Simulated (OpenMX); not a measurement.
Scan of the k-point mesh.
ZnS (Cm, 2 atoms in the cell); OpenMX 3.8.5, Kohn-Sham DFT of a periodic cell, PBE, OpenMX 2013 PBE set; Fermi–Dirac smearing of 0.05 eV.
ΔE is the free energy less its value at the densest setting, 13×13×13.
Dashed lines or grey bands mark the tolerance: 0.1 GPa.
The atoms sit off their equilibrium sites.
Values: 5×5×5, 7×7×7, 9×9×9 and 13×13×13.

Question: How do the results converge (to 1 meV/atom, 0.005 eV/Å and 0.1 GPa)?

Answer: The free energy is within 1 meV/atom of the densest setting's value from 7×7×7 on. It is off by +5.3 meV/atom at 5×5×5. The largest force is within 0.005 eV/Å of the densest setting's value at every setting shown, 5×5×5 included. The largest deviation is 0.0004 eV/Å. The pressure is within 0.1 GPa of the densest setting's value at every setting shown, 5×5×5 included. The largest deviation is 0.08 GPa. The system has a gap, so the error falls steeply with the mesh.

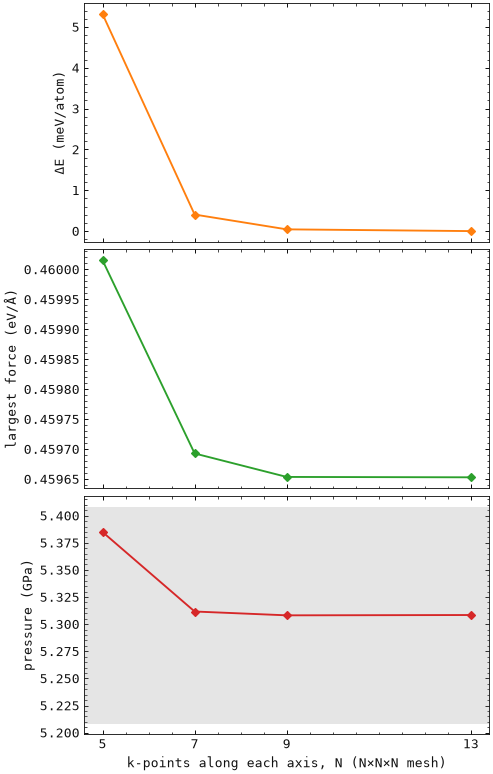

Time and hardware: 4 timed runs behind this (PBE single point; inputs of 2 atoms) took 57 s to 2.2 min of wall time each, on one thread of Arm Neoverse V1. Launch command: `openmx ZnS.dat -nt 1 > ZnS.std`. The hosts were shared with other jobs, which can slow a run.
